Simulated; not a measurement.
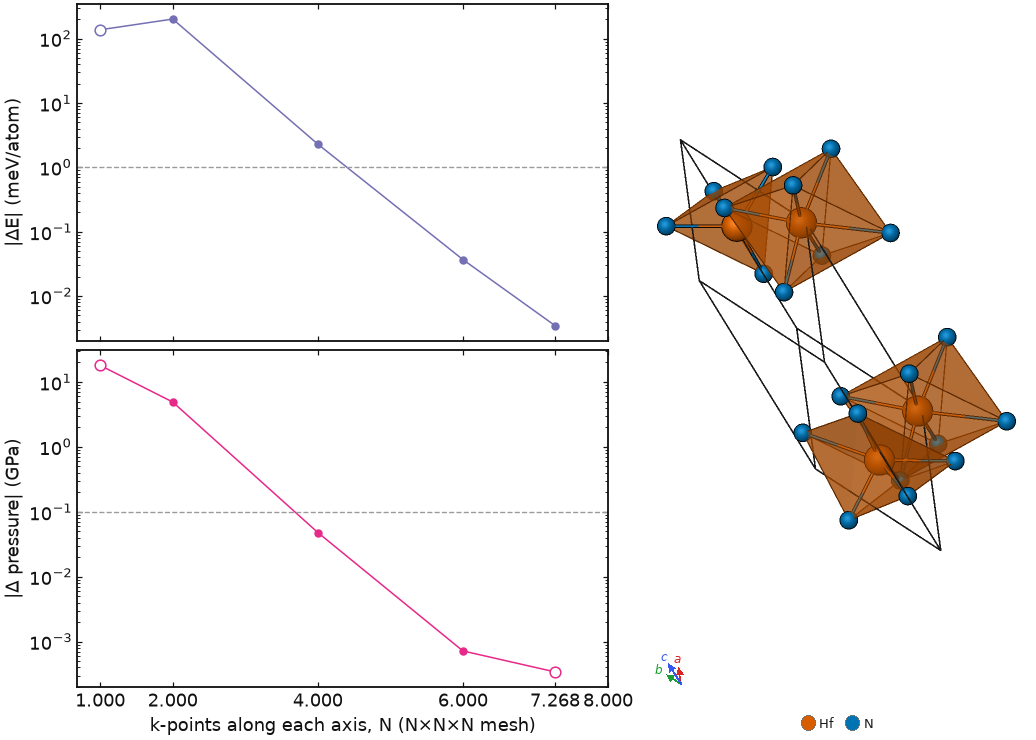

Beside the plot: the structure.

Convergence test: the k-point mesh is varied and all else is held.
System: Hf$_{3}$N$_{4}$ (P1, 7 atoms in the cell).
Method: DFT PBE, scalar-relativistic, plane waves, PAW; cutoff 420 eV, Gaussian smearing of 0.02 eV.
ΔE is the free energy less its value at the densest setting, 8×8×8.
Dashed lines or grey bands mark the tolerance: 1 meV/atom and 0.1 GPa.
On logarithmic panels, open markers lie below the reference value and filled ones above.
The atoms sit off their equilibrium sites.

From which setting is the free energy converged to 1 meV/atom?

Answer. The free energy is within 1 meV/atom of the densest setting's value from 6×6×6 on. It is off by 140 meV/atom at 1×1×1, 200 meV/atom at 2×2×2 and 2.3 meV/atom at 4×4×4. The system has a gap, so the error falls steeply with the mesh.

And the pressure, to 0.1 GPa?

Answer. The pressure is within 0.1 GPa of the densest setting's value from 4×4×4 on. It is off by 18 GPa at 1×1×1 and 4.9 GPa at 2×2×2.

Run times: 6 timed runs behind this (PBE single point; inputs of 7 atoms) took 2.2 to 97 s of wall time each (median 29 s), on 2 threads of Intel Xeon at 2.5 GHz (Skylake/Cascade Lake). The hosts were shared, and the program was a development build.
